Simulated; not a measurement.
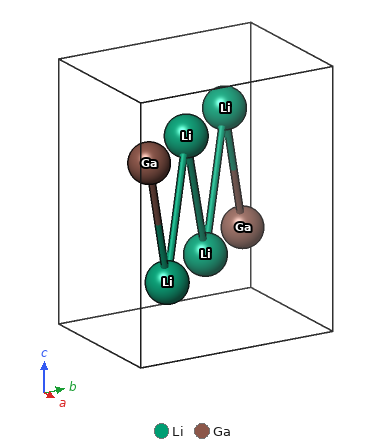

Ball-and-stick representation of a periodic structure, projected slightly off an axis. The parallelepiped is the simulation cell.

This input was run:
```yaml
crystal:
  lattice:
    - [2.2503528723, -4.7157844449, 0.0]
    - [2.2503528723, 4.7157844449, 0.0]
    - [0.0, 0.0, 4.3137731774]
  atoms:
    - { symbol: Li, position: [0.5872893408, 0.4127106592, 0.75] }
    - { symbol: Li, position: [0.4127106592, 0.5872893408, 0.25] }
    - { symbol: Li, position: [0.2394137585, 0.7605862415, 0.75] }
    - { symbol: Li, position: [0.7605862415, 0.2394137585, 0.25] }
    - { symbol: Ga, position: [0.9242134719, 0.0757865281, 0.75] }
    - { symbol: Ga, position: [0.0757865281, 0.9242134719, 0.25] }
basis:
  ecutwfc: 500
kpoints:
  mp_grid: { grid: [10, 10, 8] }
  band_path:
    path:
      - [[0.0, 0.0, 0.0], [-0.5, 0.5, 0.0], [-0.30692898, 0.69307102, 0.0]]
      - [[0.30692898, 0.30692898, 0.0], [0.0, 0.0, 0.0], [0.0, 0.0, 0.5], [0.30692898, 0.30692898, 0.5]]
      - [[-0.30692898, 0.69307102, 0.5], [-0.5, 0.5, 0.5], [-0.5, 0.5, 0.0]]
      - [[0.0, 0.0, 0.0], [0.0, 0.5, 0.0], [0.0, 0.5, 0.5], [0.0, 0.0, 0.5], [-0.5, 0.5, 0.5]]
    npoints: 14
hamiltonian:
  xc: r2scan
scf:
  occupations: { method: gaussian, width: 0.1 }
  n_extra_bands: 15
output:
  forces: true
  stress: true
  eigenvalues: true
  populations: true
  dos: { projected: true, de: 0.02, nscf_kmesh: { grid: [15, 15, 12] } }
  bader: true
  write_density: true
  write_potential: true
  elf: true
  volumetric_format: npy
```
Run as:
```sh
dft run input.yaml --threads 1 --pin off --max-ram 2560MiB --backend cpu --events-out ev --progress --plain --runs-dir out
```

Level of theory and settings: unnamed code, DFT r2SCAN, scalar-relativistic, plane waves, PAW, a cutoff energy of 500 eV, Brillouin-zone sampling on a 10×10×8 mesh, Gaussian smearing of 0.1 eV, no spin polarisation.

**How charged are the atoms, by the Bader scheme?**

Li +0.84 e; Ga -1.68 e.

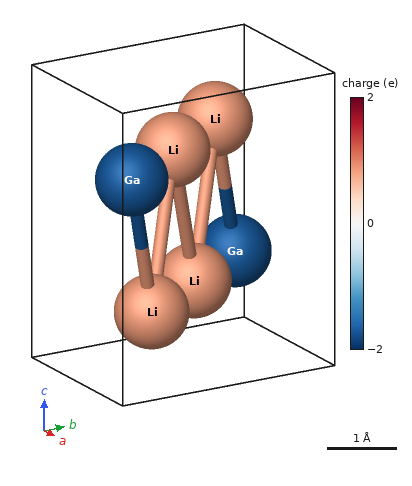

The atoms coloured by those charges.

Its origin is a structure as deposited in the Crystallography Open Database. Earlier steps of the study may have refined or changed the cell and positions. A calculation with the program used it as input.

Cost: a run of the r2SCAN single point behind this (6 atoms in its input) took 3.6 min on one thread of Arm Neoverse V1. The host was shared, and the program was a development build.
